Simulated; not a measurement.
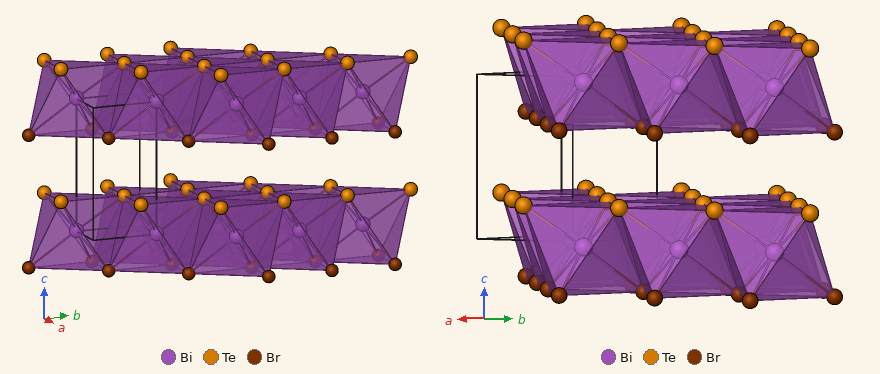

Polyhedra are drawn about Bi (bonds: Bi–Br below 3.5 Å and Bi–Te below 3.4 Å); other atoms are plain spheres. Two views of the same piece.

The compound is BiTeBr (space group P3m1, No. 156), taken as the input geometry of an electronic-structure calculation (not necessarily at equilibrium).

Sharing among the drawn polyhedra:

```csv
site,polyhedron,corner-sharing neighbours,edge-sharing,face-sharing,bond (Å)
Bi,BiTe3Br3 octahedron,0,6,0,3.03–3.11
```

They form layers of edge-sharing octahedra parallel to (001).

Time and hardware: the PBEsol single point behind this (3 atoms in its input) took 14 s of wall time on one thread (processor not recorded). The program was a development build.
